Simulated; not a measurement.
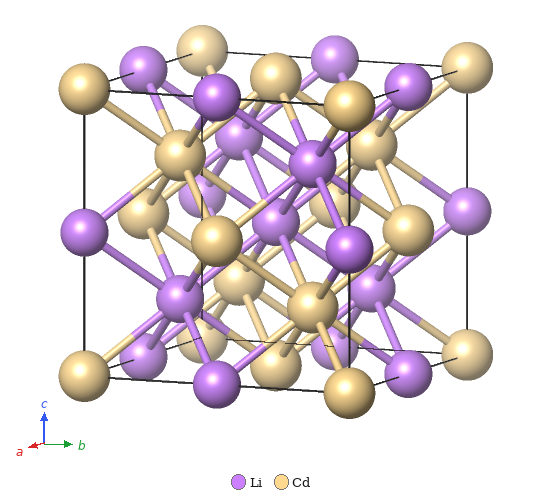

Shown here is a ball-and-stick view of the crystal, taken slightly off an axis. The lines enclose the conventional unit cell; boundary atoms appear with their images.

The composition is LiCd.

**What does the coordination shell of Li look like?**

Each Li has four Li and four Cd in a cubic arrangement.

**Give the coordination environment of Cd.**

Each Cd has four Li and four Cd in a cubic arrangement.

**In how many dimensions do the bonds extend?**

The bonds build a three-dimensional framework.

Provenance: a structure listed in the Materials Project. Earlier steps of the study may have refined or changed the cell and positions. A calculation with the program used it as input.

Time and hardware: the PBE single point behind this (4 atoms in its input) took 1.6 s on 2 threads (processor not recorded). The program was a development build.
